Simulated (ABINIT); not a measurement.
# Al₂O₃: band-structure run (part 3 of 3)

Al₂O₃ (R3m, 5 atoms in the cell); Kohn-Sham DFT of a periodic cell, PBEsol, JTH PAW PBE v2.0, no spin polarisation (ABINIT 10.8.3); cutoff 625.86 eV, 10×10×10 k-mesh, fermi-dirac of 0.05 eV. The structure derives from a Materials Project entry.

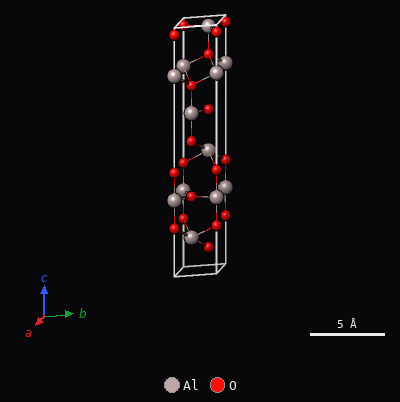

Figure 1. The structure (ball-and-stick view of the cell 3 times as large as that of the calculation, set on its symmetry axes, seen slightly off an axis). An atom can appear more than once, as a periodic image.

**Input**
```
# Datasets: ground state, then fixed potential
ndtset 2

# Pseudopotentials
pp_dirpath "./"
pseudos "Al.GGA_PBE-JTH.xml, O.GGA_PBE-JTH.xml"

# Structure
acell 6.0214916558 6.0214916558 6.0214916558 Angstrom
rprim
     0.2492477502     0.1439032557     0.9576885778
    -0.2492477502     0.1439032557     0.9576885778
     0.0000000000    -0.2878065113     0.9576885778
ntypat 2
znucl 13 8
natom 5
typat 1 1 2 2 2
xred
     0.3067396100     0.3067396100     0.3067396100
     0.8070612800     0.8070612800     0.8070612800
     0.1934948100     0.1934948100     0.1934948100
     0.4178758700     0.4178758700     0.4178758700
     0.9718274100     0.9718274100     0.9718274100

# Plane-wave basis
ecut 23.0
pawecutdg 45.0
pawxcdev 0

# Exchange and correlation
ixc -116133

# Bands and occupations
occopt 3
tsmear 0.05 eV

# SCF cycle
nstep 100

# Output
iomode 3
prtwf 0
prteig 0
prtebands 0
enunit 1
prtden1 1

# Dataset 1
kptopt1 1
ngkpt1 10 10 10
nshiftk1 1
shiftk1 0.0 0.0 0.0
nband1 16
tolvrs1 1.0e-9

# Dataset 2: bands along G-L-B1
iscf2 -2
getden2 1
nband2 22
nbdbuf2 4
tolwfr2 1.0e-11
kptopt2 -2
ndivsm2 5
prteig2 1
kptbounds2
     0.0000000000     0.0000000000     0.0000000000
     0.5000000000     0.0000000000     0.0000000000
     0.5000000000     0.1817189146    -0.1817189146
```

Run as:
```bash
abinit run.abi > log 2>&1
```

**Results in brief**

- outcome: converged
- space group (tolerance 0.01 Å): R3m (160)
- electrons treated: 24
- free energy: −1436.9264 eV
- Fermi energy: 10.027 eV
- gap on the k-point mesh: 4.16 eV
- gap on the band path: 4.16 eV
- pressure: 3.72 GPa
- largest force (length of the vector): 0.074 eV/Å
- hardware: 1 thread of Arm Neoverse V2, 24 GiB of memory available, shared host
- wall time: 5.1 min
- peak memory: 0.27 GiB
